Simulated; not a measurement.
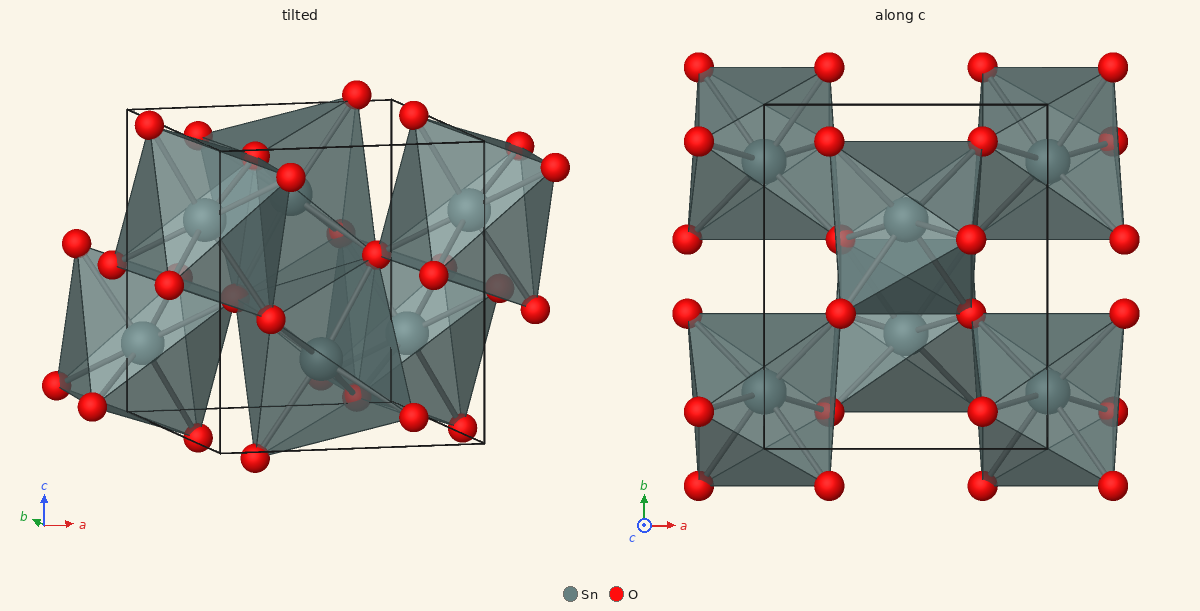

A polyhedral rendering, viewed slightly off an axis and along the c axis. The lines enclose the conventional unit cell; boundary atoms appear with their images. A few atoms beyond the faces are included.

The composition is SnO₂.

**What lies around O?**

Three Sn.

**Describe the connectivity.**

The bonds build a three-dimensional framework.

**What are the polyhedra, and do they share corners, edges or faces?**

The polyhedra are SnO6 octahedra; they share corners and edges.

Source of the structure: a structure listed in the Materials Project. Earlier steps of the study, as a rule a relaxation of our own, may have changed the cell and positions, so they can lie some per cent off the listed ones. An electronic-structure calculation with the program was run on it.

Run time: the run behind this (12 atoms in its input, 3 SCF iterations) took 2.5 min (wall time) on 2 threads of Intel Xeon at 2.5 GHz (Skylake/Cascade Lake), with a peak memory of 1 GiB. The host was shared, so the time is rough. The program was a development build.
